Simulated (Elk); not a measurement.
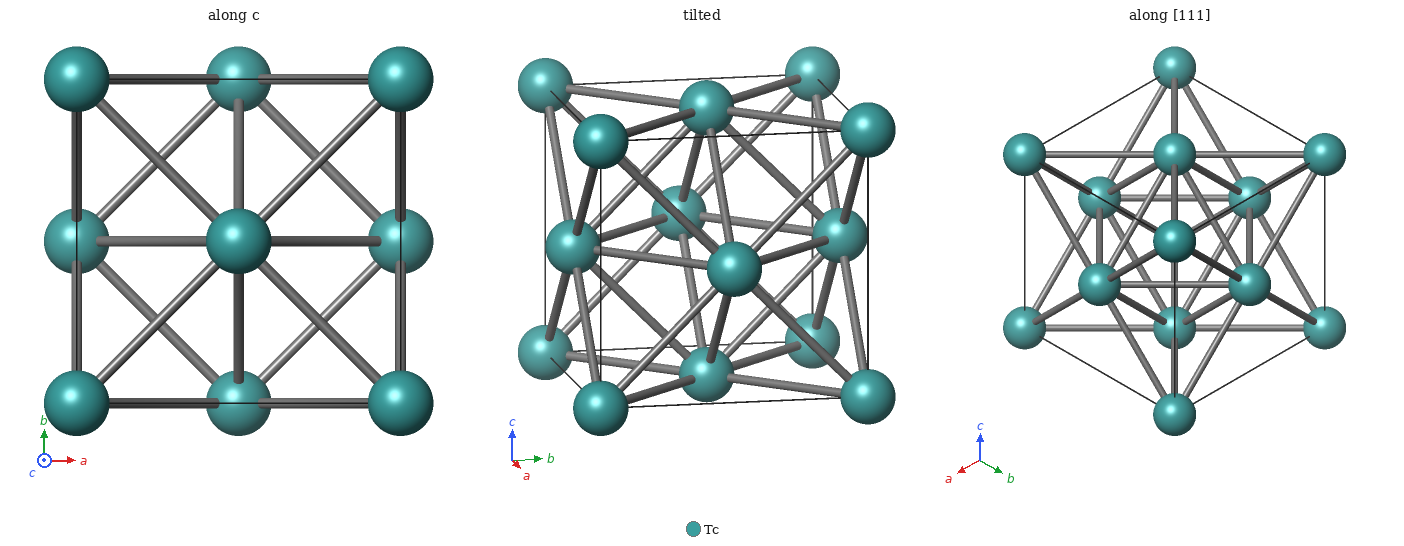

Structure drawing (ball-and-stick), viewed along the c axis, slightly off an axis and along [111]. The parallelepiped is the conventional unit cell.

**How many atoms are there in one cell?**

4 (technetium), counting shared atoms by their share.

**To which lattice type does it belong?**

Face-centred cubic.

**Identify the space group.**

Fm-3m (No. 225), with Tc on 4a.

**Which known structure type is this?**

Face-centred cubic (Cu type).

**Describe the bonded network.**

The bonds build a three-dimensional framework.

The cell started as a structure as deposited in the Crystallography Open Database. Earlier steps of the study may have refined or changed the cell and positions. Elk was used for an electronic-structure calculation on it.

The Elk run behind this took 8.3 s (wall time) on one thread (processor not recorded). The command was `OMP_NUM_THREADS=1 elk`.
